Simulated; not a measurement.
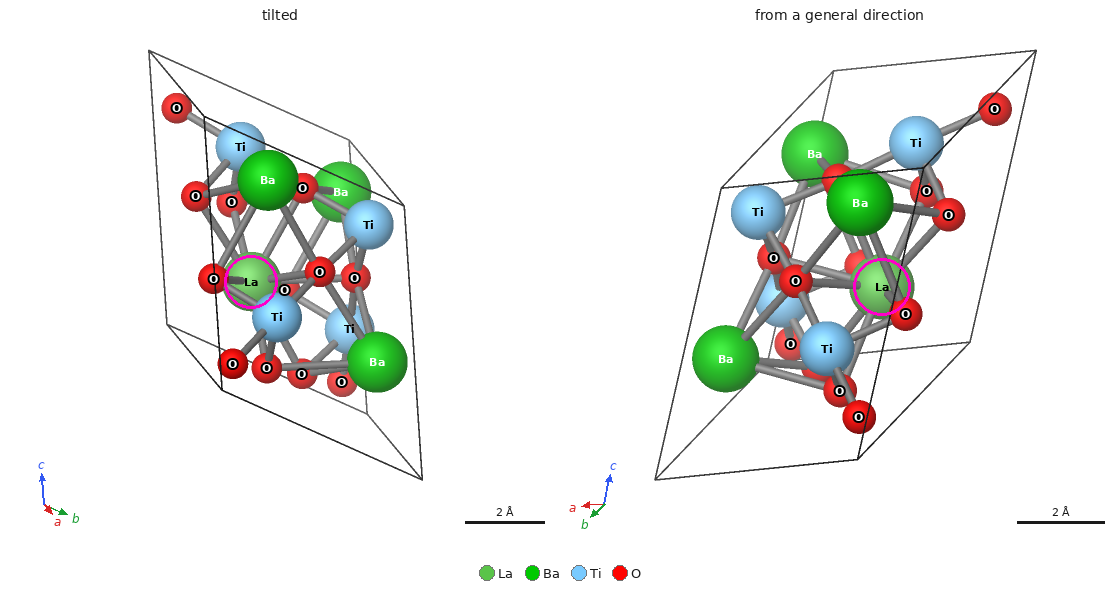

We look at a ball-and-stick model of the crystal slightly off an axis and from a general direction. Thin lines show the supercell, with boundary atoms drawn in all their periodic places. The host is BaTiO₃, in a cell of 20 sites, and the cell is neutral. A ring marks the defect's site.

Question: Describe the defect.

Answer: Lanthanum on a barium site (a substitutional impurity). It is bonded to twelve O in a distorted cuboctahedral arrangement at about 2.7 to 3.0 Å.

The atoms were relaxed in the host's cell with the program, DFT PBE+U, scalar-relativistic, plane waves, PAW.

Cost: the PBE+U relaxation behind this (20 atoms in its input) took 89 s (wall time) on 8 threads of Arm Neoverse V2, with a peak memory of 1.4 GiB. The machine was shared, so the time is rough. The program was a development build.
